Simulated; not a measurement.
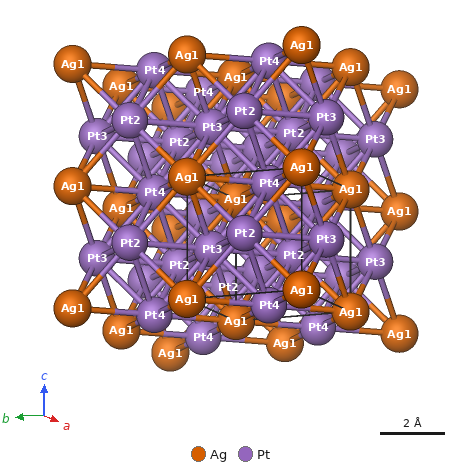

This is a symmetric starting cell of AgPt₃. A ball-and-stick model of the cell of the calculation, repeated 2 × 2 × 2 with one cell outlined, seen from a free direction.

Theory: DFT PBE, scalar-relativistic, plane waves, PAW. Settings: plane-wave cutoff 420 eV; k-point mesh 9 × 9 × 9; occupations gaussian; smearing width 0.1 eV; no spin polarisation.

The variant: The cell is strained by +12.2 % along [1 −1 −1] and −5.8 % across it (volume −0.5 %), the atoms keeping their fractional coordinates. No relaxation follows. The starting cell wasn't computed here and needn't be at equilibrium, so pressure and forces aren't due to the change alone.

Question: What does the calculation give for the changed structure?

Answer: Some distances before and after: Ag–Pt 2.758 → 2.597 to 2.937 Å, Pt–Pt 2.758 → 2.597 to 2.937 Å. The space group (tolerance 0.01 Å) goes from Pm-3m (No. 221) to R-3m (No. 166). The pressure is 31.1 GPa (not all of it need come from the change, since the unchanged cell can be under pressure at this level too). The principal stresses (compression positive) are 0.0 GPa along [1 −1 −1] and 46.6 GPa across it. All forces vanish by symmetry.

Drawn alike, the variant:

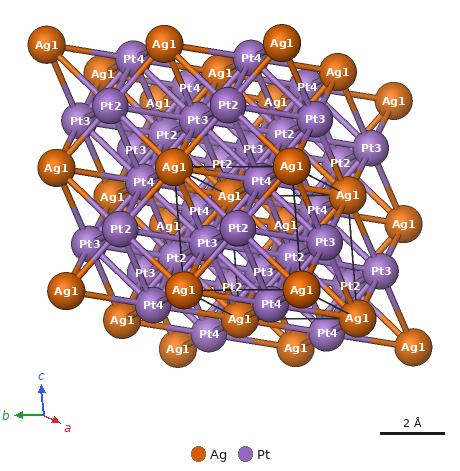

Time and hardware: the PBE single point behind this (4 atoms in its input) took 10 s of wall time on one thread (processor not recorded). The program was a development build.
